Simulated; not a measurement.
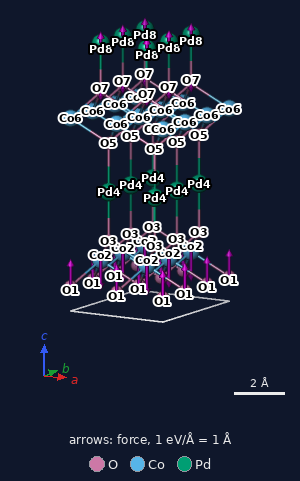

Starting geometry of a slab of composition CoPdO2 (cut from the R-3m phase) with the computed forces as purple arrows. The picture is a ball-and-stick view of the 2 × 3 repeat of the cell, outlined in the plane, without the vacuum, seen slightly off an axis.

Case: (0 0 1) slab, atoms relaxed. The slab is the (0 0 1) face of CoPdO2.

These are results of an electronic-structure code, DFT PBEsol, scalar-relativistic, plane waves, PAW, not measurements.

Input
```yaml
crystal:
  lattice:
    - [2.8149341058, 0.0, 0.0]
    - [-1.4074670529, 2.4378044456, 0.0]
    - [0.0, 0.0, 24.764477119]
  atoms:
    - { symbol: O, position: [0.0, 0.0, 0.3028531539] }
    - { symbol: Co, position: [0.3333333333, 0.6666666667, 0.3413451458] }
    - { symbol: O, position: [0.6666666667, 0.3333333333, 0.3798371377] }
    - { symbol: Pd, position: [0.6666666667, 0.3333333333, 0.4599457126] }
    - { symbol: O, position: [0.6666666667, 0.3333333333, 0.5400542874] }
    - { symbol: Co, position: [0.0, 0.0, 0.5785462793] }
    - { symbol: O, position: [0.3333333333, 0.6666666667, 0.6170382713] }
    - { symbol: Pd, position: [0.3333333333, 0.6666666667, 0.6971468461] }
basis:
  ecutwfc: 420
kpoints:
  mp_grid: { grid: [12, 12, 1] }
hamiltonian:
  xc: pbesol
scf:
  occupations: { method: gaussian, width: 0.1 }
output:
  forces: true
  eigenvalues: true
relax:
  adjacent_minimum: "off"
  f_tol: 0.02
  max_steps: 60
efield:
  axis: 3
  dipole_correction: true
  ramp_width: 0.04
```

Run as
```bash
dft run input.yaml --threads 1 --pin off --max-ram 2560MiB --backend cpu --events-out ev --progress --plain --runs-dir out
```

What follows when this structure is relaxed?

It isn't relaxed: the largest force vector, on Co2, is 1.24 eV/Å. The final displacements follow the starting forces only in part (cosine between the two patterns 0.82). After 3 geometry steps the energy has fallen by 56.9 meV per cell of the calculation. Largest force component: 1.2 eV/Å at the start, 0.016 eV/Å at the end. The largest move relative to the layer's centre is that of Pd8, 0.050 Å along the normal (+c). Largest moves by element: Pd 0.050 Å, O 0.038 Å, Co 0.033 Å. The lattice vectors keep their values. Near-neighbour distances that change, for instance: O7–Pd8 1.984 → 2.041 Å, O1–Co2 1.884 → 1.849 Å, Co2–O3 1.884 → 1.896 Å, O3–Pd4 1.984 → 1.976 Å. Bond angles that change, for instance: O1–Co2–O3 180.0° → 177.5°, O1–Co2–O1 96.7° → 99.1°, Co2–O1–Co2 96.7° → 99.1°.

Time and hardware: the PBEsol relaxation behind this (8 atoms in its input) needed 99 s (wall time) on one thread of Intel Xeon at 2.7 GHz, with a peak memory of 0.51 GiB. The host was shared, and the program was a development build.
